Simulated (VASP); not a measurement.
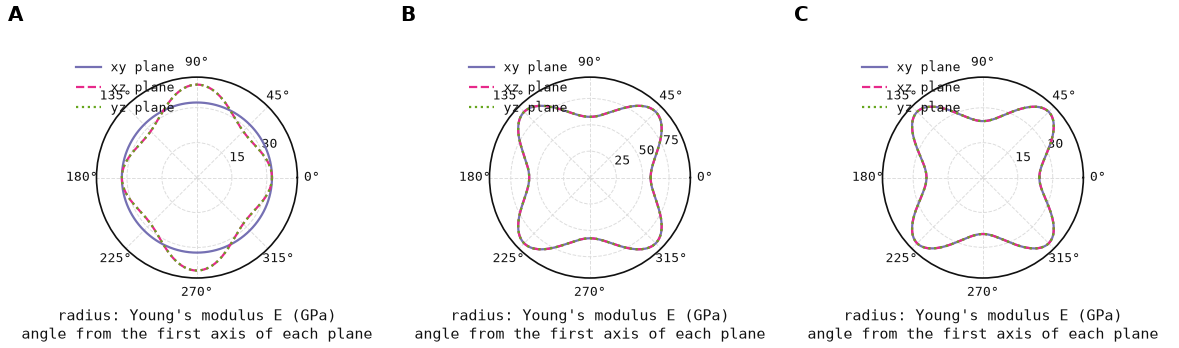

Each panel shows the Young's modulus as a function of direction in the xy, xz and yz planes for one of these solids: CdTe, F-43m (No. 216), 34.3 Å³/atom; InP, F-43m (No. 216), 25.4 Å³/atom; MgTe, P6_3mc (No. 186), 33.4 Å³/atom.

How it was computed, with VASP 6.6.1: plane-wave DFT, no spin polarisation; elastic constants in Voigt order on the axes of the given cell. Level: PBEsol.

Question: Match the panels to the solids.

Answer: A is MgTe (E along x, y, z: 32.2, 32.2, 39.9 GPa); B is InP (E along x, y, z: 57.5, 57.5, 57.5 GPa); C is CdTe (E along x, y, z: 24.3, 24.3, 24.3 GPa).

Timing: 3 timed runs behind this (PBEsol elastic-constant; inputs of 2 to 4 atoms) took 4.7 to 29 min of wall time each, on one MPI rank of various AMD EPYC and Intel Xeon processors. The hosts were shared with other jobs.
